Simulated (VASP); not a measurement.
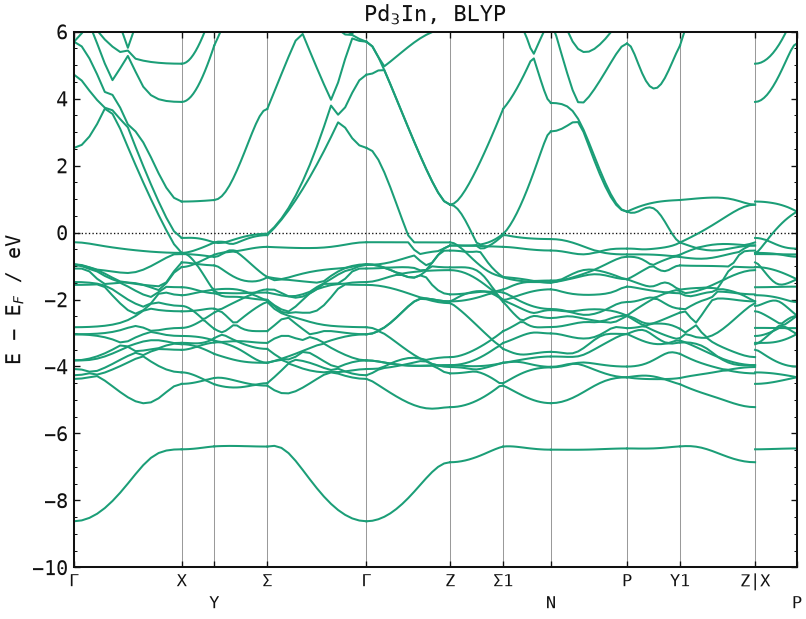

Describe the figure.

Band structure of Pd3In, space group I4/mmm, 4 atoms in the primitive cell (a = 4.132 Å, c = 7.519 Å (tetragonal axes)). VASP 6.6.1; BLYP with D4 dispersion, VASP PAW PBE potentials, release 54 (In, Pd), no spin polarisation, no spin-orbit coupling, 9×9×9 k mesh, 500 eV cutoff, Methfessel-Paxton smearing of 0.1 eV. Energies are counted from the Fermi level.

A metal: 2 bands cross the Fermi level along this path. At Y the nearest levels lie 0.30 eV below and 0.97 eV above the Fermi level.

The PAW data sets were made with another functional. Spin-orbit coupling is left out, which matters for In. The cell comes from a database of computed structures, and whether it is the stable form of this composition wasn't checked. In reduced coordinates of the cell that was run, X is (0.5, −0.5, 0), Y is (0.5, −0.5, 0.151), Σ is (0.326, −0.326, 0.326), Z is (0.5, 0.5, −0.5), Σ1 is (0.674, 0.326, −0.326), N is (0.5, 0, 0), P is (0.75, −0.25, −0.25) and Y1 is (0.849, 0.151, −0.5).

Run time: the BLYP+D4 band structure behind this (4 atoms in its input) needed 6.1 min of wall time on one MPI rank of AMD EPYC 7R13 (Zen 3). The command was `mpirun -np 1 vasp_std > vasp.out`. The host was shared, so the time is rough.
